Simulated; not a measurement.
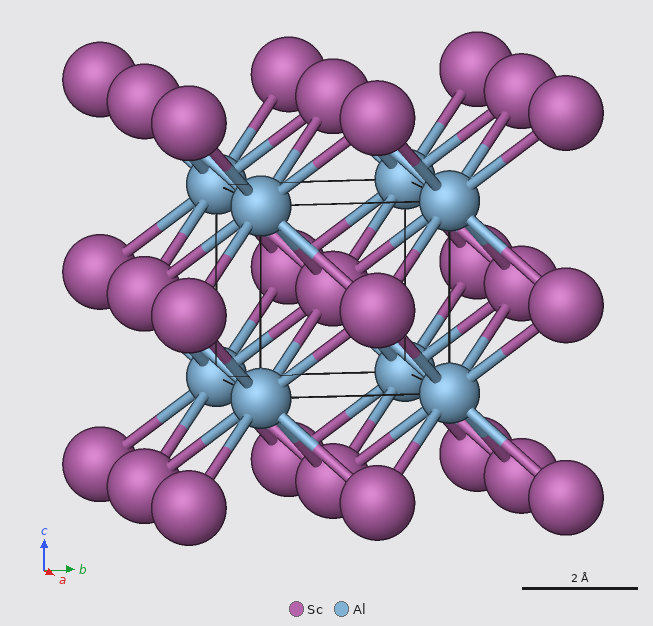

The figure gives a ball-and-stick picture of the atoms, viewed slightly off an axis. The outline marks the conventional unit cell. Neighbours across the faces are drawn wherever a bond reaches them.

ScAl, caesium chloride (CsCl, B2) type, space group Pm-3m (No. 221), a = 3.379 Å, b = 3.379 Å, c = 3.379 Å, α = 90.00°, β = 90.00°, γ = 90.00°. The cell started as a structure listed in the Materials Project. Earlier steps of the study may have refined or changed the cell and positions. The program was used for an electronic-structure calculation on it.

This one geometry was computed with an electronic-structure code (DFT, plane waves, PAW) at three levels of theory: r2SCAN, PBE and LDA.

Question: Which level gives the highest pressure at this volume, and what does that say about its equilibrium volume?

Answer: Highest: PBE (0.0 GPa), which points to the largest equilibrium volume. Lowest, with the smallest volume: LDA (-4.9 GPa). Levels within 0.5 GPa of each other can't be told apart.

Question: How does the band gap change with the level of theory?

Answer: All levels give a metal.

Question: Collect the results in a table.

Answer:
| level | cutoff (eV) | k-mesh of the run's cell | gap (eV) | pressure (GPa) |
| --- | --- | --- | --- | --- |
| r2SCAN | 500 | 12×12×12 | metal | -0.7 |
| PBE | 420 | 12×12×12 | metal | 0.0 |
| LDA | 420 | 12×12×12 | metal | -4.9 |

Gaps are taken on the k-mesh, the band path or extra points of each run.

Wall-clock times with 2 atoms in the input: LDA single point, 12 s on one thread of Intel Xeon Platinum 8488C (Sapphire Rapids); r2SCAN single point, 16 s on one thread of Intel Xeon Platinum 8488C (Sapphire Rapids); PBE single point, 19 s on one thread of Intel Xeon Platinum 8259CL (Skylake/Cascade Lake). This isn't a like-for-like benchmark. The hosts were shared with other jobs. The program was a development build.
